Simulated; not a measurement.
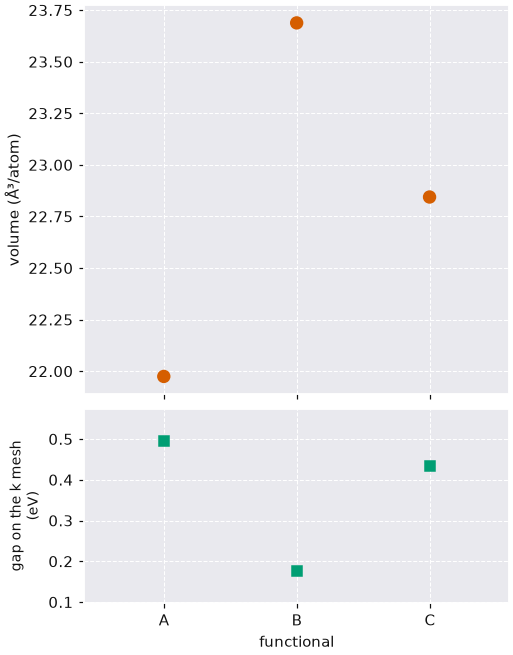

The picture above shows the volume by functional, with the gap on the k mesh below, for GaAs, space group P6_3mc (No. 186). The labels are replaced by letters. In alphabetical order the cases are: LDA; PBE; PBE+D3(BJ).

The given structure:
```
CELL_PARAMETERS angstrom
3.99359 0.00000 0.00000
-1.99680 3.45855 0.00000
0.00000 0.00000 6.58611
ATOMIC_POSITIONS crystal
Ga 0.33333 0.66667 0.99998
Ga 0.66667 0.33333 0.49998
As 0.33333 0.66667 0.37402
As 0.66667 0.33333 0.87402
```

How it was computed, with an electronic-structure code: volume and cell lengths of one structure relaxed by several density functionals; plane waves with PAW datasets, Γ-centred k mesh. All runs: no spin polarisation.

occupations Gaussian; smearing width 0.02 eV.

The space group named is that of the starting cell.

Which letter stands for which functional?

A: LDA (22.0 Å³/atom); B: PBE (23.7 Å³/atom); C: PBE+D3(BJ) (22.8 Å³/atom).

Limits of the calculation: a crossing between the sampled k points may be missed.

Time and hardware: 3 of the runs behind this (inputs of 4 atoms) took 79 s to 2 min of wall time each, on one thread of Arm Neoverse V1 or Intel Xeon Platinum 8259CL (Skylake/Cascade Lake). The hosts were shared, so the times are rough. The program was a development build.
